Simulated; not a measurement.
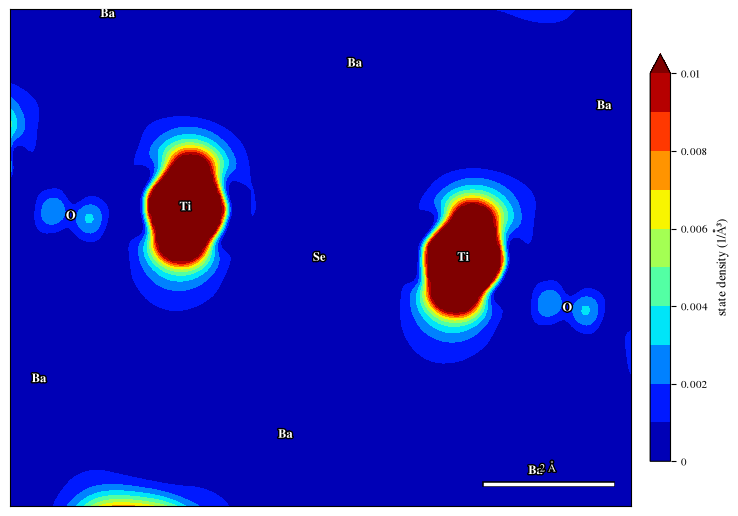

Figure 1: Se on an oxygen site in BaTiO3 (40-site supercell, relaxed). Density of the Kohn–Sham states between +0.72 and +1.33 eV from the Fermi level (set midway between the highest filled and lowest empty level), scaled to one electron: a map on a plane through the defect site (centre) and two of its neighbours; periodic copies of the defect may show near the edges.

Host space group Amm2; k mesh 2×2×2, Gaussian smearing of 0.05 eV; spin-polarised. Periodic copies of the defect are only 8.0 Å apart, so its states may overlap. The defect started at one place with small seeded moments; other sites and spin states weren't tried.

These are results of DFT PBE, scalar-relativistic, plane waves, PAW, not measurements.

In a PAW calculation such maps are meaningful between the atoms, not at the nuclei.

**Is this a localised defect state, and where does it sit?**

The summed density of these states is spread over much of the cell: about 30 % lies on the 15 atoms within 3.2 Å of the site, out of 40.
- Shares are sums over atomic cells sized by the Bader volumes.
- Projected on a minimal set of atomic orbitals, a measure other than the cells, its character is Ti 3d (90 %) and O 2p (10 %).
- The window holds 2.8 one-electron states a cell.
- The perfect supercell's gap on this k mesh is 1.9 eV (semilocal functionals narrow gaps, and a coarse mesh can miss the band edges).

Run times: 4.9 min (state densities), 9.7 s (perfect supercell) and 2.7 min (neutral defect), on 4 threads of Arm Neoverse V2, on a shared host.
